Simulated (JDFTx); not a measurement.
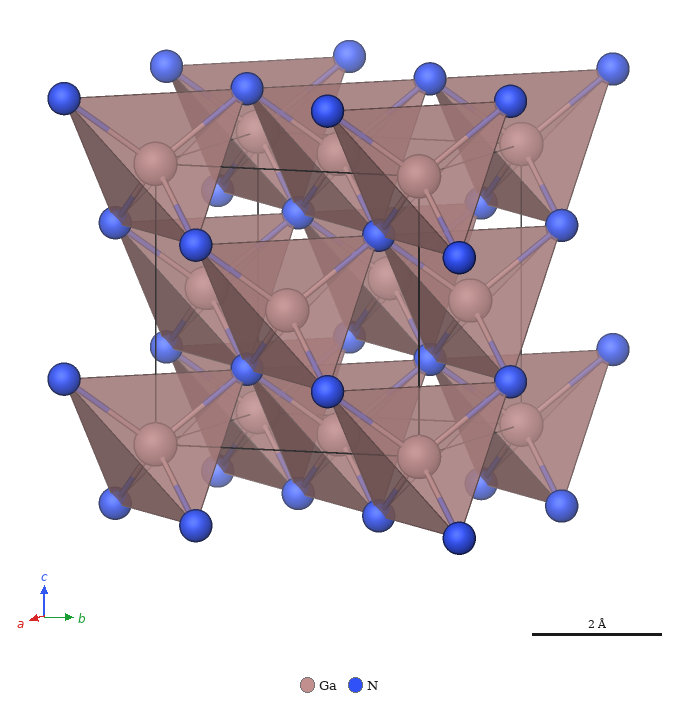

**Figure 1.** The structure as given in the input (polyhedral view of the cell 4 times as large as that of the calculation, set on its symmetry axes, seen slightly off an axis; polyhedra are completed across the faces of the cell). An atom can appear more than once, as a periodic image.

## Single-point calculation at one volume of an equation of state of GaN

- system: GaN (F-43m, 2 atoms in the cell)
- method: Kohn-Sham DFT of a periodic cell, PBEsol, PseudoDojo-SR-PBEsol-0.4.1-standard, no spin polarisation (JDFTx 1.7.0 (patched build))

The structure derives from a Materials Project entry. It belongs to a series of runs on one base structure; here: volume scaled by 0.94.

The input:
```
lattice \
    0.0000000000     4.1715664349     4.1715664349 \
    4.1715664349     0.0000000000     4.1715664349 \
    4.1715664349     4.1715664349     0.0000000000
coords-type Lattice
ion Ga     0.0000000000     0.0000000000     0.0000000000 1
ion N      0.2500000000     0.2500000000     0.2500000000 1

ion-species pseudo/Ga.upf
ion-species pseudo/N.upf
elec-cutoff 42 336
elec-ex-corr gga-PBEsol
kpoint-folding 10 10 10
elec-smearing Fermi 0.0018374661
elec-n-bands 15
electronic-SCF nIterations 100 energyDiffThreshold 1e-09
electronic-minimize nIterations 30 energyDiffThreshold 1e-7
forces-output-coords Cartesian

dump-name run.$VAR
dump End Ecomponents EigStats BandEigs Kpoints Forces Stress ElecDensity Dtot KEdensity
```

Run on 1 thread of Intel Xeon (Sapphire Rapids), 32 GiB of memory available, shared host.

Run as:
```bash
jdftx -c 1 -i GaN.in -o GaN.out
```

Output:
```
*************** JDFTx 1.7.0 (patched build) ***************

Input parsed successfully to the following command list (including defaults):
[... the input with its defaults ...]

---------- Setting up symmetries ----------

Found 48 point-group symmetries of the bravais lattice
Found 24 space-group symmetries with basis
Applied RMS atom displacement 0 bohrs to make symmetries exact.

---------- Initializing the Grid ----------
R =
[            0      4.17157      4.17157  ]
[      4.17157            0      4.17157  ]
[      4.17157      4.17157            0  ]
unit cell volume = 145.187
G =
[  -0.753097   0.753097   0.753097  ]
[   0.753097  -0.753097   0.753097  ]
[   0.753097   0.753097  -0.753097  ]
Minimum fftbox size, Smin = [  52  52  52  ]
Chosen fftbox size, S = [  54  54  54  ]

---------- Initializing tighter grid for wavefunction operations ----------
R =
[            0      4.17157      4.17157  ]
[      4.17157            0      4.17157  ]
[      4.17157      4.17157            0  ]
unit cell volume = 145.187
G =
[  -0.753097   0.753097   0.753097  ]
[   0.753097  -0.753097   0.753097  ]
[   0.753097   0.753097  -0.753097  ]
Minimum fftbox size, Smin = [  36  36  36  ]
Chosen fftbox size, S = [  36  36  36  ]

---------- Exchange Correlation functional ----------
Initalized PBEsol GGA exchange.
Initalized PBEsol GGA correlation.

---------- Setting up pseudopotentials ----------
Width of ionic core gaussian charges (only for fluid interactions / plotting) set to 0

Reading pseudopotential file 'pseudo/Ga.upf':
  'Ga' pseudopotential, 'PBESOL' functional
  Generated using ONCVPSP code by D. R. Hamann
  13 valence electrons, 3 orbitals, 6 projectors, 1001 radial grid points, with lMax = 2
    3D    l: 2   occupation: 10.0   eigenvalue: -0.704192
    4S    l: 0   occupation:  2.0   eigenvalue: -0.329374
    4P    l: 1   occupation:  1.0   eigenvalue: -0.094479
  Core radius for overlap checks: 1.84 bohrs.

Reading pseudopotential file 'pseudo/N.upf':
  'N' pseudopotential, 'PBESOL' functional
  Generated using ONCVPSP code by D. R. Hamann
  5 valence electrons, 2 orbitals, 4 projectors, 1001 radial grid points, with lMax = 1
    2S    l: 0   occupation:  2.0   eigenvalue: -0.678237
    2P    l: 1   occupation:  3.0   eigenvalue: -0.258576
  Core radius for overlap checks: 1.31 bohrs.

Initialized 2 species with 2 total atoms.

Folded 1 k-points by 10x10x10 to 1000 k-points.

---------- Setting up k-points, bands, fillings ----------
Adding inversion symmetry to k-mesh for non-inversion-symmetric unit cell.
Reduced to 47 k-points under symmetry.
Computing the number of bands and number of electrons
Calculating initial fillings.
nElectrons:  18.000000   nBands: 15   nStates: 47

----- Setting up reduced wavefunction bases (one per k-point) -----
average nbasis = 1886.853 , ideal nbasis = 1887.537

---------- Setting up ewald sum ----------
Optimum gaussian width for ewald sums = 1.894653 bohr.
Real space sum over 1331 unit cells with max indices [  5  5  5  ]
Reciprocal space sum over 2197 terms with max indices [  6  6  6  ]

---------- Allocating electronic variables ----------
Initializing wave functions:  linear combination of atomic orbitals
Note: number of bands (15) exceeds available atomic orbitals (13)
Ga pseudo-atom occupations:   s ( 2 )  p ( 1 )  d ( 10 )
N pseudo-atom occupations:   s ( 2 )  p ( 3 )
	FillingsUpdate:  mu: +0.605548601  nElectrons: 18.000000
LCAOMinimize: Iter:   0  F: -76.9766091197431308  |grad|_K:  7.714e-03  alpha:  1.000e+00
	FillingsUpdate:  mu: +0.490173953  nElectrons: 18.000000
LCAOMinimize: Iter:   1  F: -77.1021837815464721  |grad|_K:  3.617e-04  alpha:  3.655e-01  linmin: -4.927e-01  cgtest:  9.320e-01
LCAOMinimize: Encountered beta<0, resetting CG.
[... 5 lines of inner loops ...]
LCAOMinimize: Iter:   4  F: -77.1024468201575388  |grad|_K:  6.151e-07  alpha:  4.619e-01  linmin: -6.848e-06  cgtest:  4.881e-04
	FillingsUpdate:  mu: +0.484353920  nElectrons: 18.000000
LCAOMinimize: Iter:   5  F: -77.1024468216050138  |grad|_K:  2.441e-08  alpha:  7.234e-01  linmin: -1.450e-03  cgtest:  7.498e-03
LCAOMinimize: Converged (|Delta F|<1.000000e-06 for 2 iters).

-------- Electronic minimization -----------
Will mix electronic density at each iteration.
	FillingsUpdate:  mu: +0.484353920  nElectrons: 18.000000
	FillingsUpdate:  mu: +0.466203314  nElectrons: 18.000000
SCF: Cycle:  0   F: -77.143217887935577   dF: -4.077e-02   |Residual|: 5.489e-02   |deigs|: 3.319e-01
	FillingsUpdate:  mu: +0.460423045  nElectrons: 18.000000
SCF: Cycle:  1   F: -77.144814976029153   dF: -1.597e-03   |Residual|: 2.179e-02   |deigs|: 1.233e-02
	FillingsUpdate:  mu: +0.461474078  nElectrons: 18.000000
SCF: Cycle:  2   F: -77.144861068698475   dF: -4.609e-05   |Residual|: 8.985e-03   |deigs|: 2.556e-03
	FillingsUpdate:  mu: +0.462150343  nElectrons: 18.000000
SCF: Cycle:  3   F: -77.144866571333964   dF: -5.503e-06   |Residual|: 1.178e-03   |deigs|: 8.385e-04
	FillingsUpdate:  mu: +0.462316627  nElectrons: 18.000000
SCF: Cycle:  4   F: -77.144867422573327   dF: -8.512e-07   |Residual|: 3.221e-04   |deigs|: 3.601e-04
	FillingsUpdate:  mu: +0.462362569  nElectrons: 18.000000
SCF: Cycle:  5   F: -77.144867568246184   dF: -1.457e-07   |Residual|: 1.238e-04   |deigs|: 1.656e-04
	FillingsUpdate:  mu: +0.462373584  nElectrons: 18.000000
SCF: Cycle:  6   F: -77.144867613030144   dF: -4.478e-08   |Residual|: 2.607e-05   |deigs|: 1.445e-04
	FillingsUpdate:  mu: +0.462370906  nElectrons: 18.000000
SCF: Cycle:  7   F: -77.144867626132921   dF: -1.310e-08   |Residual|: 1.407e-05   |deigs|: 1.723e-04
	FillingsUpdate:  mu: +0.462370997  nElectrons: 18.000000
SCF: Cycle:  8   F: -77.144867629842608   dF: -3.710e-09   |Residual|: 8.892e-06   |deigs|: 1.973e-04
	FillingsUpdate:  mu: +0.462370783  nElectrons: 18.000000
SCF: Cycle:  9   F: -77.144867630815227   dF: -9.726e-10   |Residual|: 2.222e-06   |deigs|: 1.059e-04
	FillingsUpdate:  mu: +0.462370891  nElectrons: 18.000000
SCF: Cycle: 10   F: -77.144867631196263   dF: -3.810e-10   |Residual|: 5.810e-07   |deigs|: 2.399e-04
SCF: Converged (|Delta E|<1.000000e-09 for 2 iters).

Setting wave functions to eigenvectors of Hamiltonian

# Stress tensor in Cartesian coordinates [Eh/a0^3]:
[ -0.000411881            0            0  ]
[            0 -0.000411881            0  ]
[            0            0 -0.000411881  ]

# Ionic positions in lattice coordinates:
ion Ga   0.000000000000000   0.000000000000000   0.000000000000000 1
ion N   0.250000000000000   0.250000000000000   0.250000000000000 1

# Forces in Cartesian coordinates:
force Ga  -0.000000000000000  -0.000000000000000   0.000000000000000 1
force N  -0.000000000000000  -0.000000000000000   0.000000000000000 1

# Energy components:
   Eewald =      -59.5528642531104992
       EH =       21.1757583231887878
     Eloc =      -55.3461984933227811
      Enl =      -39.2955826960291148
      Exc =      -23.8389904814119440
 Exc_core =        9.5836317662754578
       KE =       70.1293782032140740
-------------------------------------
     Etot =      -77.1448676311959929
       TS =        0.0000000000002742
-------------------------------------
        F =      -77.1448676311962629

IonicMinimize: Iter:   0  F: -77.144867631196263  |grad|_K:       -nan
IonicMinimize: None of the convergence criteria satisfied after 0 iterations.

#--- Lowdin population analysis ---
# oxidation-state Ga +0.814
# oxidation-state N -0.785

Dumping 'run.eigStats' ...
	eMin: -0.182576 at state 0 ( [ +0.000000 +0.000000 +0.000000 ] spin 0 )
	HOMO: +0.422120 at state 0 ( [ +0.000000 +0.000000 +0.000000 ] spin 0 )
	mu  : +0.462371
	LUMO: +0.499520 at state 0 ( [ +0.000000 +0.000000 +0.000000 ] spin 0 )
	eMax: +1.279305 at state 22 ( [ +0.000000 +0.300000 +0.300000 ] spin 0 )
	HOMO-LUMO gap: +0.077400
	Optical gap  : +0.077400 at state 0 ( [ +0.000000 +0.000000 +0.000000 ] spin 0 )
Done!
```

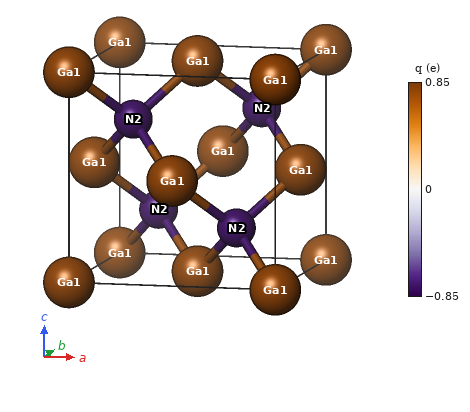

**Figure 2.** Löwdin charges, as the colour of each atom (ball-and-stick view of the cell 4 times as large as that of the calculation, set on its symmetry axes, seen slightly off an axis; atoms are numbered from 1 in the order of the input). By element: Ga +0.81 and N −0.79 e.

Key numbers:

| quantity | value |
| --- | --- |
| outcome | converged |
| space group (tolerance 0.01 Å) | F-43m (216) |
| electrons treated | 18 |
| free energy | −2099.2188 eV |
| gap on the k-point mesh | 2.11 eV |
| pressure | 12.12 GPa |
| largest force (length of the vector) | under 0.001 eV/Å |
| wall time | 41 s |
| peak memory | 0.11 GiB |

Notes:

The cell is under a pressure of 12.1 GPa at this level, so it is not at its volume of zero pressure.
